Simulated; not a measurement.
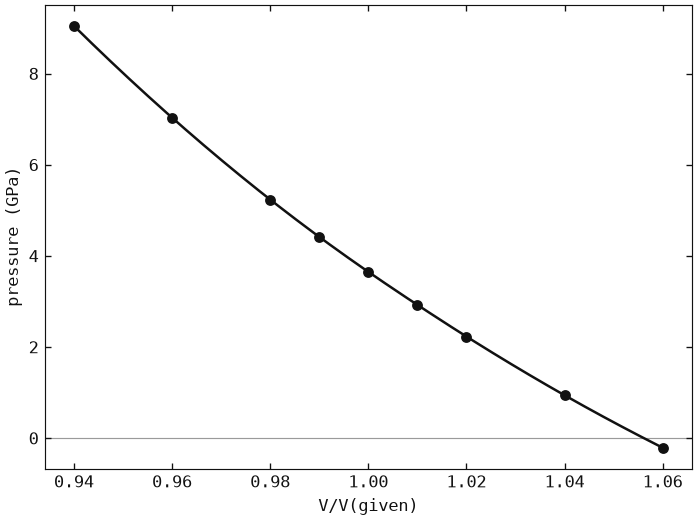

The picture above shows the pressure against V/V(given).

How it was computed, with an electronic-structure code: periodic Kohn-Sham DFT of a crystal at fixed atoms, scaled to the stated factor times the given cell; pressure positive in compression, energy less spherical unpolarised free atoms. Level: PBE.

For which of these solids was it computed?
A. Te, P3_121 (No. 152), 34.0 Å³/atom
B. WC, P-6m2 (No. 187), 10.3 Å³/atom
C. Ge, Fd-3m (No. 227), 22.6 Å³/atom

C, Ge: pressure from −0.214 GPa to 9.045 GPa. The others give: Te, pressure from 0.262 GPa to 5.640 GPa; WC, pressure from −13.3 GPa to 38.0 GPa.

For Ge, limits of the calculation: small gap, it may come from the mesh.

For Te, limits of the calculation: field gradient without spin-orbit coupling on heavy atoms; no spin-orbit coupling on heavy atoms; small gap, it may come from the mesh; the volumes run don't bracket the minimum of the energy, so any equilibrium value is extrapolated; the atomic fractions, and in a volume scan the shape, are frozen while scaling, which makes layered, chain and framework solids too stiff.

For WC, limits of the calculation: field gradient without spin-orbit coupling on heavy atoms; no gap: field gradients move with the k mesh; no spin-orbit coupling on heavy atoms; the atomic fractions, and in a volume scan the shape, are frozen while scaling, which makes layered, chain and framework solids too stiff.

Cost: 25 timed runs behind this (inputs of 2 to 3 atoms) took 2.9 to 26 s of wall time each (median 4 s), on one thread of Arm Neoverse V1 or Intel Xeon 6975P-C (Granite Rapids). Launch command of the longest: `dft run input.yaml --threads 1 --pin off --max-ram 2048MiB --backend cpu --events-out ev --progress --plain --runs-dir out`. The hosts were shared, so the times are rough. The program was a development build.
